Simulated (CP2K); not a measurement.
CoSi$_{2}$

Input

```
&GLOBAL
  PROJECT cosi2_scf
  RUN_TYPE ENERGY_FORCE
  PRINT_LEVEL LOW
&END GLOBAL
&FORCE_EVAL
  METHOD QS
  STRESS_TENSOR ANALYTICAL
  &DFT
    BASIS_SET_FILE_NAME BASIS_MOLOPT_UZH
    POTENTIAL_FILE_NAME POTENTIAL_UZH
    UKS T
    MULTIPLICITY 4
    &MGRID
      CUTOFF 850
      REL_CUTOFF 60
      NGRIDS 5
    &END MGRID
    &QS
      METHOD GPW
      EPS_DEFAULT 1.0E-10
    &END QS
    &KPOINTS
      SCHEME MONKHORST-PACK 9 9 9
      GAMMA_CENTERED T
      SYMMETRY T
      SYMMETRY_BACKEND SPGLIB
    &END KPOINTS
    &SCF
      SCF_GUESS ATOMIC
      EPS_SCF 1.0E-6
      MAX_SCF 150
      ADDED_MOS 15 18
      CHOLESKY OFF
      EPS_EIGVAL 1.0E-7
      &DIAGONALIZATION ON
        ALGORITHM STANDARD
      &END DIAGONALIZATION
      &MIXING ON
        METHOD BROYDEN_MIXING
        ALPHA 0.2
        BETA 1.5
        NBUFFER 10
      &END MIXING
      &SMEAR ON
        METHOD FERMI_DIRAC
        ELECTRONIC_TEMPERATURE [K] 580.226
      &END SMEAR
    &END SCF
    &XC
      &XC_FUNCTIONAL PBE
      &END XC_FUNCTIONAL
    &END XC
    &PRINT
      &KPOINTS ON
      &END KPOINTS
      &MULLIKEN ON
      &END MULLIKEN
      &MO ON
        ENERGIES T
        OCCUPATION_NUMBERS T
        &EACH
          QS_SCF 0
        &END EACH
        ADD_LAST NUMERIC
      &END MO
      &LOWDIN ON
      &END LOWDIN
      &HIRSHFELD ON
        SHAPE_FUNCTION DENSITY
      &END HIRSHFELD
      &E_DENSITY_CUBE ON
        STRIDE 2
      &END E_DENSITY_CUBE
      &V_HARTREE_CUBE ON
        STRIDE 2
      &END V_HARTREE_CUBE
      &ELF_CUBE ON
        STRIDE 2
      &END ELF_CUBE
    &END PRINT
  &END DFT
  &SUBSYS
    &CELL
      ABC 3.7872639200 3.7872639200 3.7872639201
      ALPHA_BETA_GAMMA 59.9999999999 60.0000000005 60.0000000003
      PERIODIC XYZ
    &END CELL
    &COORD
      SCALED
      Co  0.0047160000 -0.0045920000 0.0044020000
      Si  0.7499510000 0.7473620000 0.7548760000
      Si  0.2566570000 0.2464270000 0.2534650000
    &END COORD
    &KIND Co
      BASIS_SET TZVP-MOLOPT-PBE-GTH-q17
      POTENTIAL GTH-PBE-q17
      MAGNETIZATION 2.0
    &END KIND
    &KIND Si
      BASIS_SET TZVP-MOLOPT-PBE-GTH-q4
      POTENTIAL GTH-PBE-q4
    &END KIND
    &PRINT
      &ATOMIC_COORDINATES ON
      &END ATOMIC_COORDINATES
      &CELL ON
      &END CELL
    &END PRINT
  &END SUBSYS
  &PRINT
    &FORCES ON
    &END FORCES
    &STRESS_TENSOR ON
    &END STRESS_TENSOR
  &END PRINT
&END FORCE_EVAL
```

Run with:

```sh
OMP_NUM_THREADS=1 cp2k.psmp -i cosi2_scf.inp -o cosi2_scf.out
```

Below, planes, directions and counts refer to the standardised cell (a = 3.79 Å, b = 3.79 Å, c = 9.28 Å, α = 90.00°, β = 90.00°, γ = 120.00°).

Space group Cm (the symbol depends on the tolerance); changed on purpose from its base cell (atoms moved at random by about 0.05 A); spin-polarised, but the moments vanished.

These are results of CP2K 2026.2, Kohn-Sham DFT of a periodic cell, PBE, GTH-PBE with UZH-TZVP basis, not measurements.

Question: What will maps of the electron localisation function of the up spins show?

Answer: Co–Si (2.30 Å): the ELF peaks at about 0.60 in the valence shell of Si, 0.8 Å from its nucleus, and is about 0.30 at the midpoint.

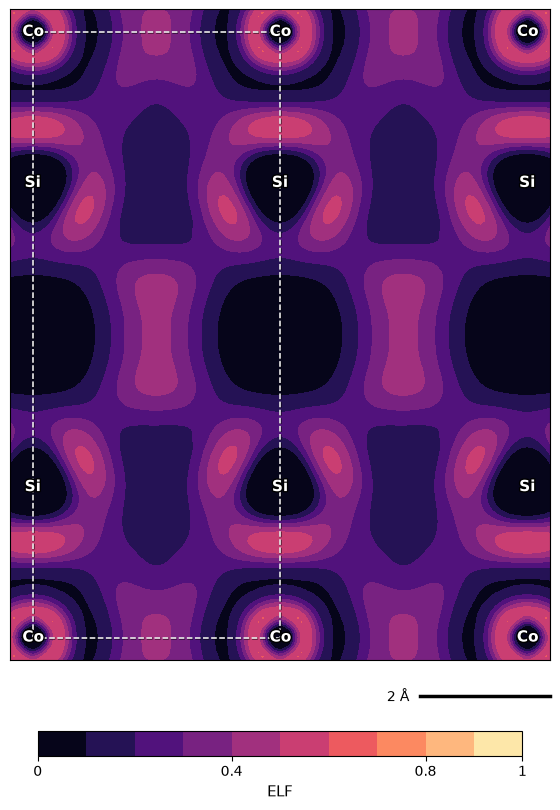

Computed electron localisation function of the up spins on the (100) plane of the standardised cell. 

In a pseudopotential calculation such maps are meaningful between the atoms, not at the nuclei.

The PBE single point behind this (3 atoms in its input) took 5.9 min of wall time on one thread of Arm Neoverse V2. The host was shared with other jobs.
